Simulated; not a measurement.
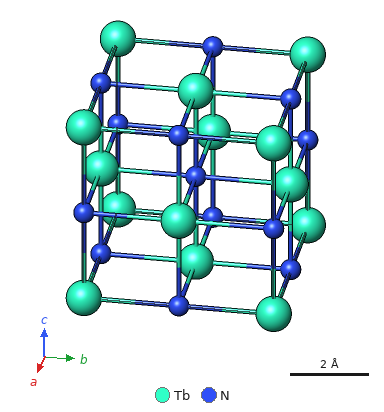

Crystal structure, ball-and-stick style, seen from a general direction. One conventional unit cell is framed, with atoms on its boundary repeated.

Lattice: a = 4.98 Å, b = 4.98 Å, c = 4.98 Å, α = 90.00°, β = 90.00°, γ = 90.00°.

Bonds shown: N–Tb up to 3.14 Å (cut-off distances).

### What ratio of elements does the structure have?

TbN. The cell holds 4 Tb, 4 N, counting shared atoms by their share.

### What lattice type does the structure have?

Face-centred cubic.

### What is the name of this structure type?

Rock salt (NaCl type).

### Describe the environment of the N atoms.

Each N has six Tb in an octahedral arrangement at about 2.5 Å.

### Describe the bonded network.

The bonds build a three-dimensional framework.

Origin of the cell: a structure as deposited in the Crystallography Open Database. The cell was then strained or its atoms displaced on purpose. It was run through an electronic-structure code as a DFT input.

At this level of theory the cell isn't at rest (stretched, at -6 GPa), so its distances can differ from those at equilibrium, the more so the softer the solid.

Run time: the run behind this (2 atoms in its input) took 38 s (wall time) on one thread (processor not recorded). The program was a development build.
